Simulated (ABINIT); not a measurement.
# Dielectric calculation of SnS2 (part 1 of 3)

System: SnS2 (P-3m1, 3 atoms in the cell).
Method: Kohn-Sham DFT of a periodic cell, PBE, PseudoDojo NC SR PBE v0.4.1 standard, no spin polarisation (ABINIT 10.8.3).

The structure derives from an entry of the Crystallography Open Database.

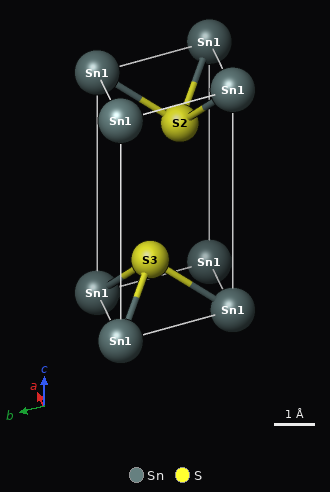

Fig. 1: The input geometry (ball-and-stick view of the cell of the calculation, seen at an oblique angle; atoms are numbered from 1 in the order of the input). An atom can appear more than once, as a periodic image.

Input file
```
# Datasets
ndtset 3

# Pseudopotentials
pp_dirpath "./"
pseudos "Sn.upf, S.upf"

# Structure
acell 3.639 3.639 5.868 Angstrom
rprim
     1.0000000000     0.0000000000     0.0000000000
    -0.5000000000     0.8660254038     0.0000000000
     0.0000000000     0.0000000000     1.0000000000
ntypat 2
znucl 50 16
natom 3
typat 1 2 2
xred
            0.0            0.0            0.0
            2/3            1/3            3/4
            1/3            2/3            1/4

# Plane-wave basis
ecut 35.0

# k points
ngkpt 6 6 4
nshiftk 1
shiftk 0.0 0.0 0.5

# Exchange and correlation
ixc 11

# Bands and occupations
nband 13
occopt 1

# SCF cycle
nstep 80
diemac 6.0

# Output
prteig 0
prtebands 0
prtwf 0
prtden 0
prtpot 0

# Dataset 1: ground state
kptopt1 1
tolvrs1 1.0e-15
prtwf1 1

# Dataset 2: derivatives of the wave functions by k
iscf2 -3
rfelfd2 2
rfdir2 1 1 1
getwfk2 1
kptopt2 2
nqpt2 1
qpt2 0.0 0.0 0.0
tolwfr2 1.0e-18
prtwf2 1

# Dataset 3: response at q = 0 to electric field
rfelfd3 3
rfdir3 1 1 1
getwfk3 1
getddk3 2
kptopt3 2
nqpt3 1
qpt3 0.0 0.0 0.0
tolvrs3 1.0e-8
```

File mrgddb.in
```
merged_DDB
SnS2
2
runo_DS1_DDB
runo_DS3_DDB
```

File anaddb.abi
```
ddb_filepath "merged_DDB"
output_file "anaddb.abo"
outdata_prefix "ana"
asr 1
chneut 1
dipdip 1
dieflag 2
enunit 0
```

Machine: 4 threads of Arm Neoverse V2, 24 GiB of memory available, shared host.

Run as:
```bash
mpirun --bind-to none -np 4 abinit run.abi > log 2>&1
mrgddb < mrgddb.in > mrgddb.log 2>&1
anaddb anaddb.abi > anaddb.log 2>&1
```

Output
```
.Version 10.8.3 of ABINIT
 DATASET    1 : space group P-3 m 1 (#164); Bravais hP (primitive hexag.)
================================================================================
 Values of the parameters that define the memory need for DATASET  1.
     intxc =       0    ionmov =       0      iscf =       7    lmnmax =       6
     lnmax =       6     mgfft =      60  mpssoang =       3    mqgrid =    3001
     natom =       3  nloc_mem =       1    nspden =       1   nspinor =       1
    nsppol =       1      nsym =      12    n1xccc =    2501    ntypat =       2
    occopt =       1   xclevel =       2
       mpw =        4506          nfft =       96000          nkpt =          20
================================================================================
================================================================================

 DATASET    2 : space group P-3 m 1 (#164); Bravais hP (primitive hexag.)
================================================================================
 Values of the parameters that define the memory need for DATASET  2 (RF).
     intxc =       0      iscf =      -3    lmnmax =       6     lnmax =       6
     mgfft =      60  mpssoang =       3    mqgrid =    3001     natom =       3
  nloc_mem =       1    nspden =       1   nspinor =       1    nsppol =       1
      nsym =      12    n1xccc =    2501    ntypat =       2    occopt =       1
   xclevel =       2
      nfft =       96000          nkpt =          72
================================================================================
================================================================================

 DATASET    3 : space group P-3 m 1 (#164); Bravais hP (primitive hexag.)
================================================================================
 Values of the parameters that define the memory need for DATASET  3 (RF).
     intxc =       0      iscf =       7    lmnmax =       6     lnmax =       6
     mgfft =      60  mpssoang =       3    mqgrid =    3001     natom =       3
  nloc_mem =       1    nspden =       1   nspinor =       1    nsppol =       1
      nsym =      12    n1xccc =    2501    ntypat =       2    occopt =       1
   xclevel =       2
      nfft =       96000          nkpt =          72
================================================================================
================================================================================

--------------------------------------------------------------------------------
------------- Echo of variables that govern the present computation ------------
--------------------------------------------------------------------------------
 -outvars: echo values of preprocessed input variables --------
            acell      6.8767133722E+00  6.8767133722E+00  1.1088912907E+01 Bohr
              amu      1.18710000E+02  3.20660000E+01
           diemac      6.00000000E+00
             ecut      3.50000000E+01 Hartree
           getddk1          0
           getddk2          0
           getddk3          2
           getwfk1          0
           getwfk2          1
           getwfk3          1
             iscf1          7
             iscf2         -3
             iscf3          7
              ixc          11
           jdtset        1    2    3
                       outvar_i_n : Printing only first  50 k-points.
           kptopt1          1
           kptopt2          2
           kptopt3          2
         kptrlatt        6    0    0      0    6    0      0    0    4
          kptrlen      4.12602802E+01
            natom           3
            nband1         13
            nband2         13
            nband3         13
           ndtset           3
            ngfft          40      40      60
             nkpt1         20
             nkpt2         72
             nkpt3         72
             nqpt1          0
             nqpt2          1
             nqpt3          1
            nstep          80
             nsym          12
           ntypat           2
        optdriver1          0
        optdriver2          1
        optdriver3          1
           prtden           0
        prtebands           0
           prteig           0
            prtwf1          1
            prtwf2          1
            prtwf3          0
           rfelfd1          0
           rfelfd2          2
           rfelfd3          3
            rprim      1.0000000000E+00  0.0000000000E+00  0.0000000000E+00
                      -5.0000000000E-01  8.6602540380E-01  0.0000000000E+00
                       0.0000000000E+00  0.0000000000E+00  1.0000000000E+00
           shiftk      0.00000000E+00  0.00000000E+00  5.00000000E-01
          spgroup         164
           tolvrs1     1.00000000E-15
           tolvrs2     0.00000000E+00
           tolvrs3     1.00000000E-08
           tolwfr1     0.00000000E+00
           tolwfr2     1.00000000E-18
           tolwfr3     0.00000000E+00
            typat      1  2  2
                       outvars : Printing only first  50 k-points.
           xangst      0.0000000000E+00  0.0000000000E+00  0.0000000000E+00
                       1.8195000000E+00  1.0504888148E+00  4.4010000000E+00
                       1.0167324292E-16  2.1009776296E+00  1.4670000000E+00
            xcart      0.0000000000E+00  0.0000000000E+00  0.0000000000E+00
                       3.4383566861E+00  1.9851361583E+00  8.3166846801E+00
                       1.9213458344E-16  3.9702723166E+00  2.7722282267E+00
             xred      0.0000000000E+00  0.0000000000E+00  0.0000000000E+00
                       6.6666666667E-01  3.3333333333E-01  7.5000000000E-01
                       3.3333333333E-01  6.6666666667E-01  2.5000000000E-01
            znucl       50.00000   16.00000

================================================================================

 chkinp: Checking input parameters for consistency, jdtset=   1.

 chkinp: Checking input parameters for consistency, jdtset=   2.

 chkinp: Checking input parameters for consistency, jdtset=   3.

================================================================================
== DATASET  1 ==================================================================

--- !DatasetInfo
iteration_state: {dtset: 1, }
dimensions: {natom: 3, nkpt: 20, mband: 13, nsppol: 1, nspinor: 1, nspden: 1, mpw: 4506, }
cutoff_energies: {ecut:  35.0, pawecutdg:  -1.0, }
electrons: {nelect:   2.60000000E+01, charge:   0.00000000E+00, occopt:   1.00000000E+00, tsmear:   1.00000000E-02, }
meta: {optdriver: 0, ionmov: 0, optcell: 0, iscf: 7, paral_kgb: 0, }
...

 Exchange-correlation functional for the present dataset will be:
  GGA: Perdew-Burke-Ernzerhof functional - ixc=11
  J.P.Perdew, K.Burke, M.Ernzerhof, PRL 77, 3865 (1996)

 Real(R)+Recip(G) space primitive vectors, cartesian coordinates (Bohr,Bohr^-1):
 R(1)=  6.8767134  0.0000000  0.0000000  G(1)=  0.1454183  0.0839573  0.0000000
 R(2)= -3.4383567  5.9554085  0.0000000  G(2)=  0.0000000  0.1679146  0.0000000
 R(3)=  0.0000000  0.0000000 11.0889129  G(3)=  0.0000000  0.0000000  0.0901802
 Unit cell volume ucvol=  4.5413131E+02 bohr^3
 Angles (23,13,12)=  9.00000000E+01  9.00000000E+01  1.20000000E+02 degrees

 getcut: wavevector=  0.0000  0.0000  0.0000  ngfft=  40  40  60
         ecut(hartree)=     35.000   => boxcut(ratio)=   2.03172

--- Pseudopotential description ------------------------------------------------
- pspini: atom type   1  psp file is ./Sn.upf
  50.00000  14.00000  171031                  znucl, zion, pspdat
12 -101130 2 -1 1628                          pspcod,pspxc,lmax,lloc,mmax
     nproj     2     2     2

- pspini: atom type   2  psp file is ./S.upf
  16.00000   6.00000  171031                  znucl, zion, pspdat
12 -101130 2 -1 1146                          pspcod,pspxc,lmax,lloc,mmax
     nproj     2     2     2

   1.31787225E+03                                ecore*ucvol(ha*bohr**3)
--------------------------------------------------------------------------------

================================================================================

--- !BeginCycle
iteration_state: {dtset: 1, }
solver: {iscf: 7, nstep: 80, nline: 4, wfoptalg: 0, }
tolerances: {tolvrs: 1.00E-15, }
...

     iter   Etot(hartree)      deltaE(h)  residm     vres2
 ETOT  1  -99.434554570947    -9.943E+01 4.840E-01 3.793E+02
 ETOT  2  -100.87742589629    -1.443E+00 1.446E-02 2.984E+02
 ETOT  3  -100.91640277566    -3.898E-02 5.595E-04 1.213E+01
 ETOT  4  -100.91800165681    -1.599E-03 3.735E-05 3.163E+00
 ETOT  5  -100.91836520893    -3.636E-04 3.971E-06 3.241E-01
 ETOT  6  -100.91838624053    -2.103E-05 5.815E-07 2.539E-02
 ETOT  7  -100.91838978869    -3.548E-06 1.181E-07 1.922E-03
 ETOT  8  -100.91839009513    -3.064E-07 8.417E-09 7.958E-05
 ETOT  9  -100.91839010981    -1.469E-08 9.604E-10 1.343E-06
 ETOT 10  -100.91839011015    -3.337E-10 7.590E-11 2.609E-08
 ETOT 11  -100.91839011015    -8.455E-12 1.417E-11 8.773E-10
 ETOT 12  -100.91839011016    -4.604E-12 1.331E-12 6.674E-11
 ETOT 13  -100.91839011015     4.917E-12 2.662E-13 2.330E-12
 ETOT 14  -100.91839011015     3.979E-13 2.484E-14 7.891E-13
 ETOT 15  -100.91839011016    -3.041E-12 4.913E-15 4.050E-15
 ETOT 16  -100.91839011015     3.070E-12 4.614E-16 8.882E-15
 ETOT 17  -100.91839011016    -4.775E-12 9.084E-17 2.031E-17

 At SCF step   17       vres2   =  2.03E-17 < tolvrs=  1.00E-15 =>converged.

 Cartesian components of stress tensor (hartree/bohr^3)
  sigma(1 1)= -1.61123274E-04  sigma(3 2)=  0.00000000E+00
  sigma(2 2)= -1.61123274E-04  sigma(3 1)=  0.00000000E+00
  sigma(3 3)= -1.42808674E-04  sigma(2 1)=  0.00000000E+00

--- !ResultsGS
iteration_state: {dtset: 1, }
comment   : Summary of ground state results
lattice_vectors:
- [  6.8767134,   0.0000000,   0.0000000, ]
- [ -3.4383567,   5.9554085,   0.0000000, ]
- [  0.0000000,   0.0000000,  11.0889129, ]
lattice_lengths: [   6.87671,    6.87671,   11.08891, ]
lattice_angles: [ 90.000,  90.000, 120.000, ] # degrees, (23, 13, 12)
lattice_volume:   4.5413131E+02
convergence: {deltae: -4.775E-12, res2:  2.031E-17, residm:  9.084E-17, diffor: null, }
etotal    :  -1.00918390E+02
entropy   :   0.00000000E+00
fermie    :   1.34935482E-01
cartesian_stress_tensor: # hartree/bohr^3
- [ -1.61123274E-04,   0.00000000E+00,   0.00000000E+00, ]
- [  0.00000000E+00,  -1.61123274E-04,   0.00000000E+00, ]
- [  0.00000000E+00,   0.00000000E+00,  -1.42808674E-04, ]
pressure_GPa:   4.5608E+00
xred      :
- [  0.0000E+00,   0.0000E+00,   0.0000E+00, Sn]
- [  6.6667E-01,   3.3333E-01,   7.5000E-01,  S]
- [  3.3333E-01,   6.6667E-01,   2.5000E-01,  S]
cartesian_forces: # hartree/bohr
- [ -5.22079871E-29,   9.04268862E-29,  -0.00000000E+00, ]
- [  2.61039936E-28,  -2.71280659E-28,  -5.46259551E-03, ]
- [ -2.08831948E-28,   1.80853772E-28,   5.46259551E-03, ]
force_length_stats: {min:   1.04415974E-28, max:   5.46259551E-03, mean:   3.64173034E-03, }
...

 Integrated electronic density in atomic spheres:
 ------------------------------------------------
 Atom  Sphere_radius  Integrated_density
    1        2.00000         10.48301679
    2        2.00000          3.89209057
    3        2.00000          3.89209057
================================================================================

 ----iterations are completed or convergence reached----

 Mean square residual over all n,k,spin=   48.481E-20; max=  90.841E-18
 reduced coordinates (array xred) for    3 atoms
       0.000000000000      0.000000000000      0.000000000000
       0.666666666667      0.333333333333      0.750000000000
       0.333333333333      0.666666666667      0.250000000000
 rms dE/dt=  2.8555E-02; max dE/dt=  6.0574E-02; dE/dt below (all hartree)
    1       0.000000000000      0.000000000000      0.000000000000
    2      -0.000000000000      0.000000000000      0.060574245809
    3       0.000000000000     -0.000000000000     -0.060574245809

 cartesian coordinates (angstrom) at end:
    1      0.00000000000000     0.00000000000000     0.00000000000000
    2      1.81950000000000     1.05048881480940     4.40100000000000
    3      0.00000000000000     2.10097762961880     1.46700000000000

 cartesian forces (hartree/bohr) at end:
    1     -0.00000000000000     0.00000000000000    -0.00000000000000
    2      0.00000000000000    -0.00000000000000    -0.00546259550576
    3     -0.00000000000000     0.00000000000000     0.00546259550576
 frms,max,avg= 2.5750922E-03 5.4625955E-03   0.000E+00  0.000E+00  0.000E+00 h/b

 cartesian forces (eV/Angstrom) at end:
    1     -0.00000000000000     0.00000000000000    -0.00000000000000
    2      0.00000000000000    -0.00000000000000    -0.28089795488359
    3     -0.00000000000000     0.00000000000000     0.28089795488359
 frms,max,avg= 1.3241657E-01 2.8089795E-01   0.000E+00  0.000E+00  0.000E+00 e/A
 length scales=  6.876713372178  6.876713372178 11.088912906827 bohr
              =  3.639000000000  3.639000000000  5.868000000000 angstroms
 Fermi (or HOMO) energy (hartree) =   0.13494   Average Vxc (hartree)=  -0.36085
 Eigenvalues (hartree) for nkpt=  20  k points:
 kpt#   1, nband= 13, wtk=  0.01389, kpt=  0.0000  0.0000  0.1250 (reduced coord)
  -0.63330   -0.63330   -0.63166   -0.63065   -0.63065   -0.37117   -0.29705   -0.06550
   0.11380    0.11380    0.12509    0.12509    0.12630
 prteigrs : prtvol=0 or 1, do not print more k-points.

--- !EnergyTerms
iteration_state     : {dtset: 1, }
comment             : Components of total free energy in Hartree
kinetic             :  5.51095840717415E+01
hartree             :  2.82575999718443E+01
xc                  : -2.84567018691120E+01
Ewald energy        : -5.87863436534531E+01
psp_core            :  2.90196295830107E+00
local_psp           : -8.03577443576793E+01
non_local_psp       : -1.95867472318012E+01
total_energy        : -1.00918390110159E+02
total_energy_eV     : -2.74612929261012E+03
band_energy         : -7.04468302267265E+00
...

 Cartesian components of stress tensor (hartree/bohr^3)
  sigma(1 1)= -1.61123274E-04  sigma(3 2)=  0.00000000E+00
  sigma(2 2)= -1.61123274E-04  sigma(3 1)=  0.00000000E+00
  sigma(3 3)= -1.42808674E-04  sigma(2 1)=  0.00000000E+00

-Cartesian components of stress tensor (GPa)         [Pressure=  4.5608E+00 GPa]
- sigma(1 1)= -4.74041039E+00  sigma(3 2)=  0.00000000E+00
- sigma(2 2)= -4.74041039E+00  sigma(3 1)=  0.00000000E+00
- sigma(3 3)= -4.20157625E+00  sigma(2 1)=  0.00000000E+00

================================================================================
== DATASET  2 ==================================================================

--- !DatasetInfo
iteration_state: {dtset: 2, }
dimensions: {natom: 3, nkpt: 72, mband: 13, nsppol: 1, nspinor: 1, nspden: 1, mpw: 4506, }
cutoff_energies: {ecut:  35.0, pawecutdg:  -1.0, }
electrons: {nelect:   2.60000000E+01, charge:   0.00000000E+00, occopt:   1.00000000E+00, tsmear:   1.00000000E-02, }
meta: {optdriver: 1, rfelfd: 2, }
...

 mkfilename : getwfk/=0, take file _WFK from output of DATASET   1.

 Exchange-correlation functional for the present dataset will be:
  GGA: Perdew-Burke-Ernzerhof functional - ixc=11
  J.P.Perdew, K.Burke, M.Ernzerhof, PRL 77, 3865 (1996)

 Real(R)+Recip(G) space primitive vectors, cartesian coordinates (Bohr,Bohr^-1):
 R(1)=  6.8767134  0.0000000  0.0000000  G(1)=  0.1454183  0.0839573  0.0000000
 R(2)= -3.4383567  5.9554085  0.0000000  G(2)=  0.0000000  0.1679146  0.0000000
 R(3)=  0.0000000  0.0000000 11.0889129  G(3)=  0.0000000  0.0000000  0.0901802
 Unit cell volume ucvol=  4.5413131E+02 bohr^3
 Angles (23,13,12)=  9.00000000E+01  9.00000000E+01  1.20000000E+02 degrees
 setup1 : take into account q-point for computing boxcut.

 getcut: wavevector=  0.0000  0.0000  0.0000  ngfft=  40  40  60
         ecut(hartree)=     35.000   => boxcut(ratio)=   2.03172
--------------------------------------------------------------------------------

 ==>  initialize data related to q vector <==
```
